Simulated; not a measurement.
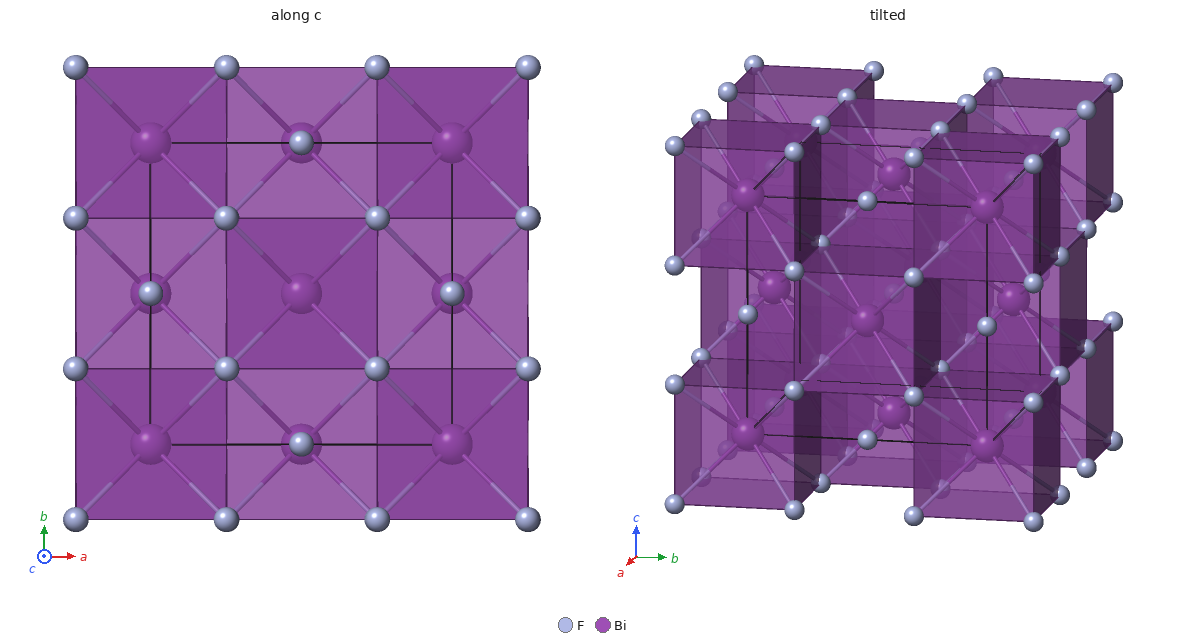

Structure drawing (polyhedral), viewed along the c axis and slightly off an axis. The parallelepiped is the drawn cell (a repeat of the simulation cell). Some neighbours outside the box are added.

BiF3, a = 5.75 Å, b = 5.75 Å, c = 5.75 Å, α = 90.00°, β = 90.00°, γ = 90.00°.

All computed values are from DFT PBE+D3(BJ), scalar-relativistic, plane waves, PAW. Settings: an energy cutoff of 420 eV, k-points about 0.24 Å⁻¹ apart, Gaussian smearing of 0.05 eV, no spin polarisation.

**What is the band gap, if any?**

An insulator at this level, with a gap of 4.14 eV on the k-mesh (the true edges may lie between mesh points, so the gap can be somewhat smaller).

**Would the cell expand or shrink if it could?**

The computed pressure is 0.0 GPa, close to zero.

The initial geometry was a measured structure from the Crystallography Open Database. The cell was then strained or its atoms displaced on purpose. It was run through an electronic-structure code as a DFT input.

The PBE+D3(BJ) single point behind this (4 atoms in its input) took 11 s (wall time) on one thread of Arm Neoverse V2, with a peak memory of 0.38 GiB. Command: `dft run input.yaml --threads 1 --pin off --max-ram 2560MiB --backend cpu --events-out ev --progress --plain --runs-dir out`. The host was shared, and the program was a development build.
